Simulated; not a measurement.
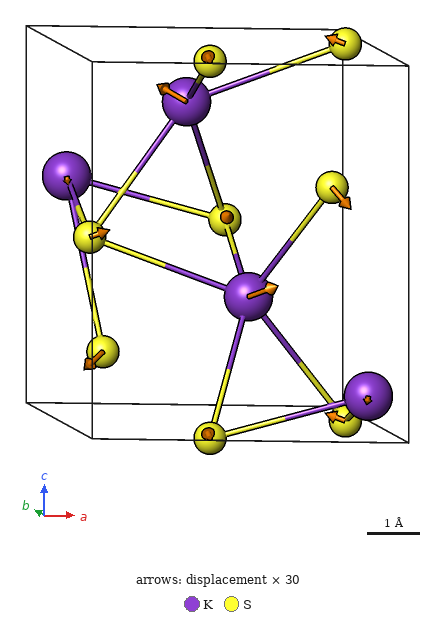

A relaxation of solid K$_{2}$S$_{3}$ (set up in Cmc2_1). The starting structure is drawn; orange arrows show the displacements (the part carried along by the change of the cell is left out), magnified 30 times.

The picture is a ball-and-stick view of the cell of the calculation, seen slightly off an axis.

Theory: DFT PBE, scalar-relativistic, plane waves, PAW. (plane-wave cutoff 420 eV; k-point mesh 6 × 6 × 4; occupations gaussian; smearing width 0.02 eV; no spin polarisation; cell and atoms relaxed; force threshold 0.01 eV/Å; at most 80 steps)

### Describe the change and its energy.

The largest moves relative to the cell, 0.028 Å, are those of K atoms. By element the largest moves are K 0.028 Å, S 0.022 Å. The drawn cell changes as follows: a = b 6.222 → 6.302 Å (+1.3 %), c 7.415 → 7.569 Å (+2.1 %), γ 108.4° → 108.7°; the volume changes by +4.5 %. Some distances before and after: K–S 3.516 → 3.590 Å, K–S 3.356 → 3.427 Å, K–S 3.315 → 3.365 Å, K–S 3.210 → 3.252 Å. The space group stays Cmc2_1 (No. 36). The energy falls by 39.2 meV per cell of the calculation in 3 accepted moves (4 points after the start). Largest force component: 0.31 eV/Å at the start, 0.0078 eV/Å at the end. The pressure goes from 1.18 to −0.01 GPa. At 1 point the geometry stayed and the basis and grid were re-selected for the new cell (energy shift of 0.2 meV per cell of the calculation at most each time). Cost: 3.7 min on 1 thread of AMD EPYC 7R43 64-Core Processor (Zen 3), with other jobs on the host, peak memory 0.71 GiB.
